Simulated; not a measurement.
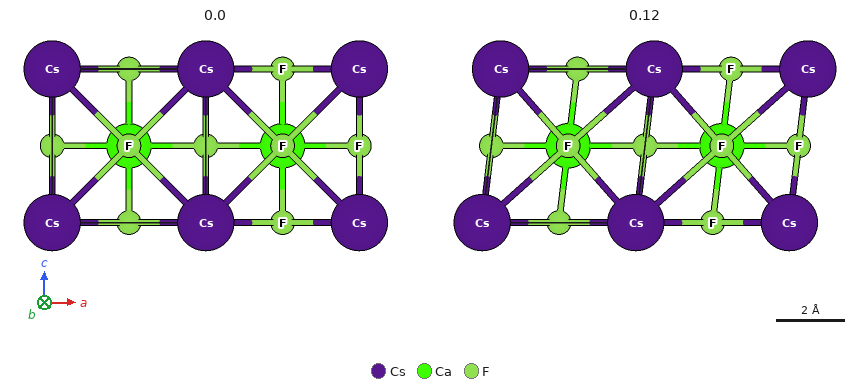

Crystalline CsCaF3 (set up in Pm-3m), under shear of c along a (cell held, atoms fixed by symmetry), with energies (extrapolated to zero smearing) counted from the relaxed crystal, which is the row at zero. The picture shows the first and the last member. The picture is a ball-and-stick view of the cell of the calculation, repeated 2 × 1 × 1 with one cell outlined, seen along the b axis.

Computed with an electronic-structure code: DFT PBE, scalar-relativistic, plane waves, PAW. Set-up: plane-wave cutoff 420 eV; k-point mesh 6 × 6 × 6; occupations gaussian; smearing width 0.02 eV; no spin polarisation.

```tsv
strain	energy (meV/atom)	a (Å)	c (Å)	band gap (eV)
0.0	0.00	4.579	4.579	6.93
0.02	0.59	4.579	4.580	6.92
0.04	2.24	4.579	4.583	6.91
0.06	5.03	4.579	4.587	6.88
0.08	?	?	?	?
0.12	20.28	4.579	4.612	6.72
```

Question: Fill in the missing row.

Answer: A parabola through three neighbouring rows (0.04, 0.06, 0.12) gives, with Lagrange weights, (−0.5000)(2.24) + (1.3333)(5.03) + (0.1667)(20.28) = 8.97 meV/atom. The calculation gives 8.93 meV/atom (a = 4.579 Å, c = 4.594 Å). The estimate is 0.04 meV/atom too high. For the gap a parabola through the rows 0.04, 0.06, 0.12 gives 6.84 eV, and the calculation 6.84 eV (semilocal gaps, lower than measured ones as a rule). From the first member to the last: Cs–F 3.238 → 3.438 Å, Cs–F 3.238 → 3.050 Å, Ca–F 2.290 → 2.306 Å.

The whole series:

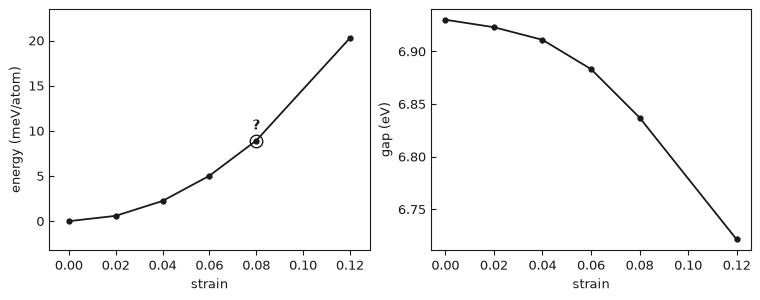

Time and hardware: 6 of the runs behind this (PBE single point; inputs of 5 atoms) needed 2.1 to 9.2 s of wall time each (median 6.9 s), on one thread of Intel Xeon Platinum 8375C (Ice Lake). Launch command: `dft run input.yaml --threads 1 --pin off --max-ram 2560MiB --backend cpu --events-out ev --progress --plain --runs-dir out`. The hosts were shared, and the program was a development build.
